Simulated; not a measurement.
System: ZrOs.

```cif
data_structure
_symmetry_space_group_name_H-M 'P 1'
_symmetry_Int_Tables_number 1
_cell_length_a 3.2729
_cell_length_b 3.2729
_cell_length_c 3.2729
_cell_angle_alpha 90.000
_cell_angle_beta 90.000
_cell_angle_gamma 90.000
_cell_volume 35.06
loop_
_atom_site_label
_atom_site_type_symbol
_atom_site_fract_x
_atom_site_fract_y
_atom_site_fract_z
_atom_site_occupancy
Zr1 Zr 0.50000 0.50000 0.50000 1
Os1 Os 0.00000 0.00000 0.00000 1
```

Space group Pm-3m; computed without spin polarisation.

The calculation used DFT r2SCAN, scalar-relativistic, plane waves, PAW.

### What can the converged valence pseudo-density and electron localisation function tell about the bonding?

Zr–Os (2.83 Å): ρ at the midpoint is about 0.33 e/Å³; the ELF is about 0.30 at the midpoint; no localised pair shows between them.

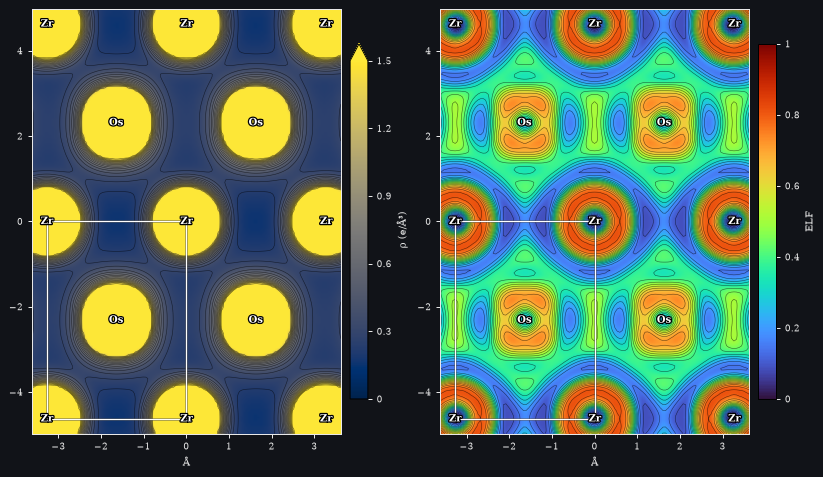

Computed valence pseudo-density and electron localisation function on the (011̄) plane of the conventional cell, in this order. 

Core electrons are frozen (PAW), and the valence fields are smoothed inside the atomic spheres.

A run of the r2SCAN cell relaxation behind this (2 atoms in its input) took 77 s on one thread of Arm Neoverse N1. The command was `dft run input.yaml --threads 1 --pin off --max-ram 2560MiB --backend cpu --events-out ev --progress --plain --runs-dir out`. The host was shared with other jobs. The program was a development build.
